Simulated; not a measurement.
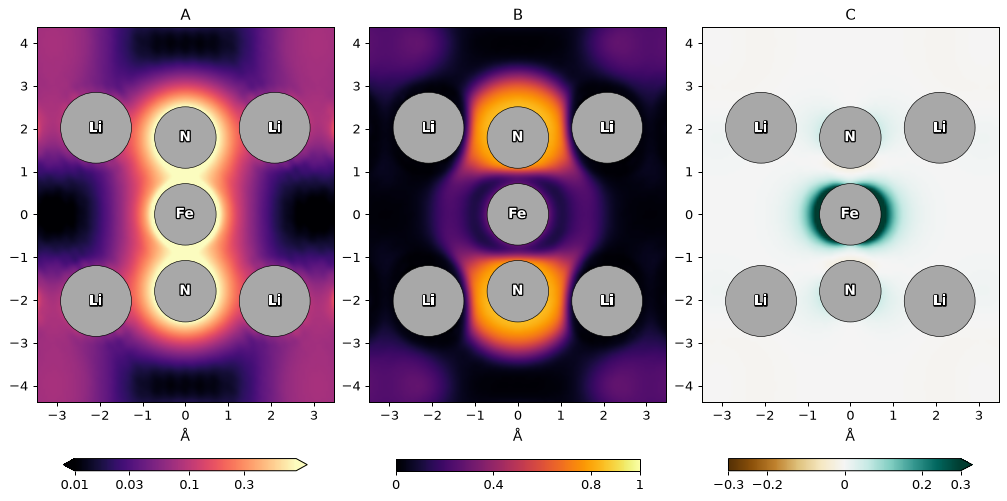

Li4FeN2: 3 fields on the (100) plane of the conventional cell, with unlabelled colour scales. Grey discs cover the atomic cores.

Space group Immm; a structure from a database of computed crystals, not necessarily the ambient phase; not relaxed (largest force 0.3 eV/Å); spin-polarised.

Method: Kohn-Sham DFT of a periodic cell, PBE, built-in PAW.

```
CELL_PARAMETERS angstrom
3.55779 0.00000 0.00000
0.00000 6.23976 0.00000
0.00000 0.00000 8.03814
ATOMIC_POSITIONS crystal
Fe 0.00000 0.00000 0.00000
Fe 0.50000 0.50000 0.50000
N 0.00000 0.00000 0.22320
N 0.50000 0.50000 0.72320
N 0.00000 0.00000 0.77680
N 0.50000 0.50000 0.27680
Li 0.00000 0.66576 0.25166
Li 0.50000 0.16576 0.75166
Li 0.00000 0.33424 0.74834
Li 0.50000 0.83424 0.24834
Li 0.50000 0.16576 0.24834
Li 0.00000 0.66576 0.74834
Li 0.00000 0.33424 0.25166
Li 0.50000 0.83424 0.75166
```

Question: The panels show electron localisation function, spin density and valence pseudo-density in some order. Assign them.

Answer: Panel A: valence pseudo-density. Panel B: electron localisation function. Panel C: spin density (confined to the magnetic sites and close to zero elsewhere). From the grid: Fe–N (1.79 Å): ρ at the midpoint is about 1.1 e/Å³; the ELF peaks at about 0.80 in the valence shell of N, 0.6 Å from its nucleus, and is about 0.30 at the midpoint.

Run time: the PBE single point behind this (7 atoms in its input) took 1.7 min of wall time on 4 threads of AMD EPYC 7R43 (Zen 3), with a peak memory of 2.3 GiB. Launch command: `dft run input.yaml --threads 4 --pin off --max-ram 10240MiB --backend cpu --events-out ev --progress --plain --runs-dir out`. The host was shared with other jobs. The program was a development build.
